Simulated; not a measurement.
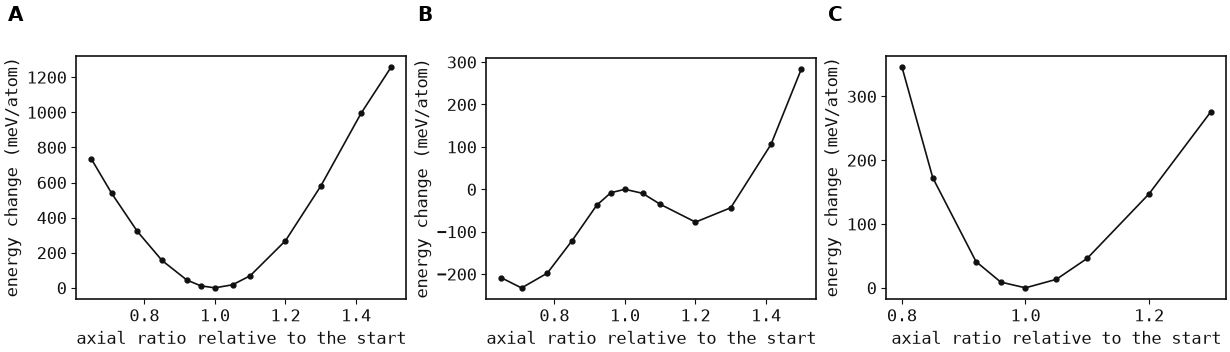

Each panel shows the energy change against relative axial ratio for one of these solids: BP, F-43m (No. 216), 11.7 Å³/atom, path tetragonal; SnSe, P4/nmm (No. 129), 50.5 Å³/atom, path tetragonal; Ta, Fm-3m (No. 225), 18.6 Å³/atom, path tetragonal.

How it was computed, with an electronic-structure code: deformation of a crystal at fixed volume, lengths along the axis scaled against those across it, fractional coordinates fixed, by plane-wave density functional theory with PAW datasets, free energies less that of the undisturbed cell, pressure positive in compression; scalar-relativistic. Level: r2SCAN, no spin polarisation.

Question: Which panel belongs to which solid?

Answer: A is BP (energy change from 0 meV/atom to 1259 meV/atom); B is Ta (energy change from −233 meV/atom to 284 meV/atom); C is SnSe (energy change from 0 meV/atom to 346 meV/atom).

For BP, limits of the calculation: gap closes along the scan on a mesh chosen for the insulator; reference crystal is not relaxed.

For SnSe, limits of the calculation: reference crystal is not relaxed; the atomic fractions, and in a volume scan the shape, are frozen while scaling, which makes layered, chain and framework solids too stiff.

Time and hardware: 35 of the runs behind this (r2SCAN single point) took 5.3 to 22 s of wall time each (median 13 s), on one thread of various AMD EPYC and Intel Xeon processors. Launch command: `dft run input.yaml --threads 1 --pin off --max-ram 2560MiB --backend cpu --events-out ev --progress --plain --runs-dir out`. The hosts were shared with other jobs. The program was a development build.
